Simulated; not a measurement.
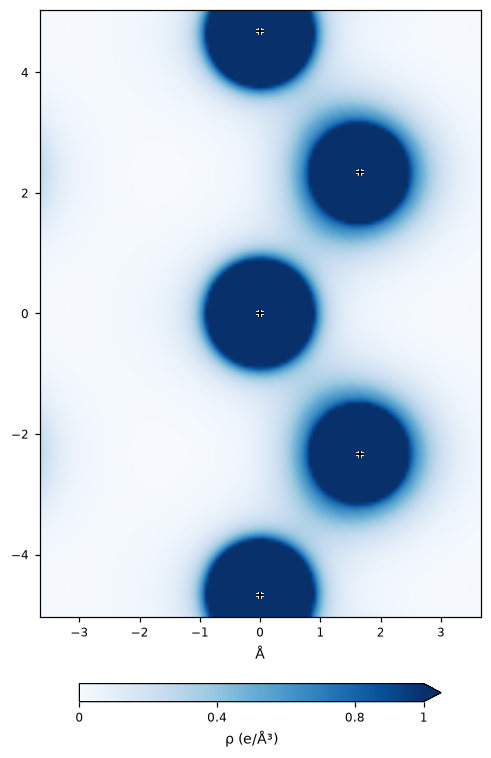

The valence pseudo-density on a plane through atoms (crosses mark nuclei in the plane).

The calculation used DFT PBE, scalar-relativistic, plane waves, PAW.

Candidates:
A. CdTe, a = 6.62 Å, b = 6.62 Å, c = 6.62 Å, α = 90.00°, β = 90.00°, γ = 90.00°. Space group F-43m.
B. MgScAlO₄, a = 3.27 Å, b = 3.27 Å, c = 25.07 Å, α = 90.00°, β = 90.00°, γ = 120.00°. Space group R3m; a cell that goes back to a database of computed crystals (as listed there, or changed since), not necessarily the ambient phase.

> Which candidate gave the map?

Candidate A: CdTe on the (011) plane of the conventional cell, which holds Cd and Te. Cd–Te (2.87 Å): ρ at the midpoint is about 0.32 e/Å³.

Time and hardware: of two timed runs behind this (PBE cell relaxation), the shorter took 11 s of wall time and the longer 28 s, on 2 to 4 threads of AMD EPYC 9R14 (Zen 4) or Intel Xeon 6975P-C (Granite Rapids). Shared hosts; development build.
